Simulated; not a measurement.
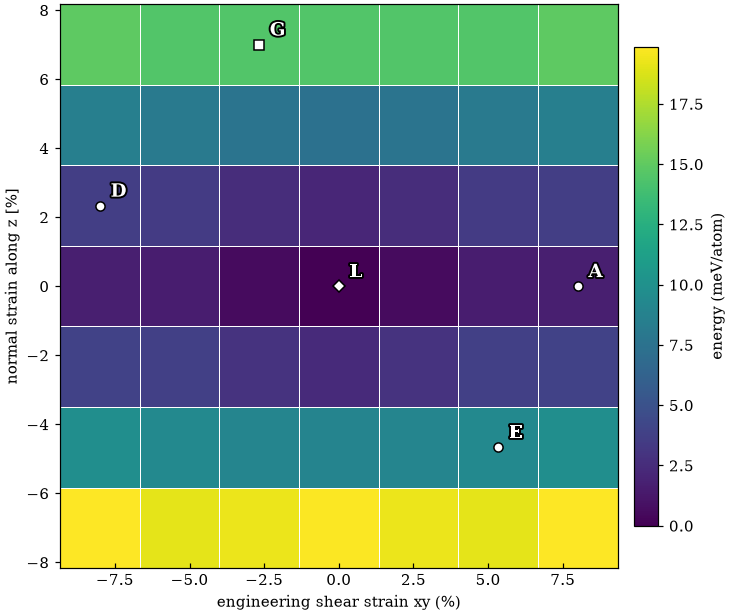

In (I4/mmm, No. 139; 1 atom in the cell). 
- The energy is mapped over two homogeneous strains (x along [1 0 0], y along [0 1 0], z along [0 0 1] of the conventional cell).
- The first coordinate is: engineering shear strain xy; the second: normal strain along z.
- Nothing is relaxed (symmetry fixes all fractional coordinates).
- The grid has 7 × 7 points; 28 points were computed and 21 follow by symmetry.
- Points are written as (first, second).
- All energies are given in meV/atom relative to the lowest grid point.
- Computed with DFT PBE, scalar-relativistic, plane waves, PAW. Settings: cutoff 420 eV, k-mesh 18×18×18, gaussian smearing 0.15 eV, no spin polarisation.

In the figure: one coloured cell a grid point, lettered points.

Q: Is E the lowest point of the computed grid?

A: No. E lies 9.3 meV/atom above the lowest grid point, which is at (0.0 %, 0.00 %).

Q: Which space group has the cell at each letter?

A: A: Fmmm; D: Fmmm; E: Fmmm; G: Fmmm; L: I4/mmm.

The run behind this took 6.6 min on one thread of Arm Neoverse V1. Command: `dft run input.yaml --threads 1 --pin off --max-ram 2048MiB --backend cpu --events-out ev --progress --plain --runs-dir out`. The host was shared, so the time is rough. The program was a development build.
